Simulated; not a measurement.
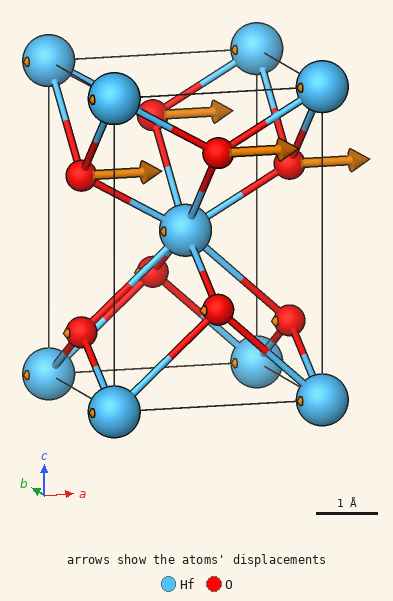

One vibrational mode of crystalline HfO₂ at the zone centre. The orange arrows give the relative displacements of the atoms. Style: ball-and-stick. Shown: the cell of the calculation, slightly off an axis.

These are results of DFT PBE, scalar-relativistic, plane waves, PAW, not measurements.

Input file:
```yaml
crystal:
  lattice:
    - [3.6043048131, 0.0, 0.0]
    - [0.0, 3.6043048131, 0.0]
    - [0.0, 0.0, 5.2639671549]
  atoms:
    - { symbol: Hf, position: [0.5, 0.5, 0.5] }
    - { symbol: Hf, position: [0.0, 0.0, 0.0] }
    - { symbol: O, position: [0.0, 0.5, 0.6932521152] }
    - { symbol: O, position: [0.5, 0.0, 0.8067478848] }
    - { symbol: O, position: [0.5, 0.0, 0.3067478848] }
    - { symbol: O, position: [0.0, 0.5, 0.1932521152] }
basis:
  ecutwfc: 420
kpoints:
  mp_grid: { grid: [6, 6, 4] }
hamiltonian:
  xc: pbe
scf:
  occupations: { method: gaussian, width: 0.05 }
output:
  eigenvalues: true
phonons:
  method: fd
  supercell: [1, 1, 1]
  amplitude: 0.02
  eigenvectors: true
  dielectric: false
```

Run as
```bash
dft run input.yaml --threads 2 --pin off --max-ram 5120MiB --backend cpu --events-out ev --progress --plain --runs-dir out
```

Frequencies are those without the non-analytic (LO–TO) term.

Question: Describe the mode and give its frequency.

Answer: This is the E_u mode (doubly degenerate; one member of the set is drawn) at 55.7 meV, optical level 7 of 10, counted from below, infrared-active by symmetry. All motion is along a; it stretches the shortest Hf–O bonds (2.07 Å); the kinetic energy is shared as O 93 %, Hf 7 %.

Timing: a run of the PBE phonon calculation behind this took 37 s (wall time) on 2 threads of Arm Neoverse V2, with a peak memory of 0.47 GiB. The host was shared with other jobs. The program was a development build.
